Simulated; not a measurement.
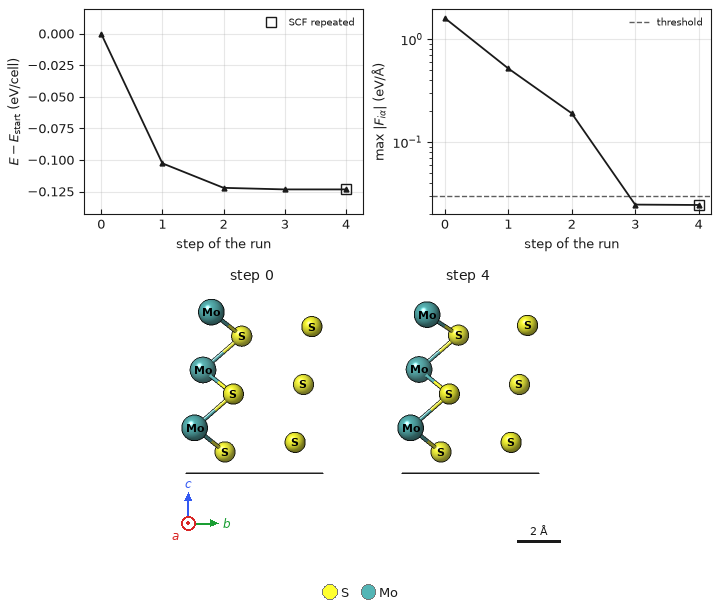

First and last geometry of a constrained relaxation of a slab of composition MoS$_{2}$ (cut from the R3m phase), with the history of the run. The picture is a ball-and-stick view of the 2 × 1 repeat of the cell, outlined in the plane, without the vacuum, seen along the a axis.

Case: clean slab, lower half held. The slab is the (1 0 1) face of MoS2. 5 atoms are held fixed.

Computed with DFT PBEsol, scalar-relativistic, plane waves, PAW. Set-up: plane-wave cutoff 420 eV; k-point mesh 9 × 4 × 1; occupations gaussian; smearing width 0.05 eV; no spin polarisation; dipole correction; atoms relaxed in a fixed cell; force threshold 0.03 eV/Å; at most 70 steps.

Question: Did the run converge, and what did it change?

Answer: It converged. After 3 accepted moves (4 points after the start) the energy has fallen by 0.123 eV per cell of the calculation. The largest force component left free by the constraints goes from 1.6 to 0.025 eV/Å. 1 step only repeated the SCF at the same geometry. The largest move is that of a Mo atom, 0.12 Å along the normal (−c). Largest moves by element: Mo 0.12 Å, S 0.06 Å. The cell stays as it was. Among the contacts that change: Mo–Mo 3.143 → 3.023 Å, Mo–S 2.392 → 2.351 Å, Mo–S 2.392 → 2.429 Å, Mo–S 2.392 → 2.401 Å. Bond angles that change, for instance: S–Mo–S 135.4° → 143.4°, Mo–S–Mo 82.2° → 78.5°, S–Mo–S 81.3° → 84.7°. Cost: 2.2 min on 2 threads of Arm Neoverse V1 (shared host), peak memory 0.8 GiB.

```
step  E − E(0), meV/atom  largest force component, eV/Å                         note
   0                0.00                         1.6125                             
   1              -11.41                         0.5222                             
   2              -13.56                         0.1913                             
   3              -13.70                         0.0248                             
   4              -13.70                         0.0245  same geometry, SCF repeated
```
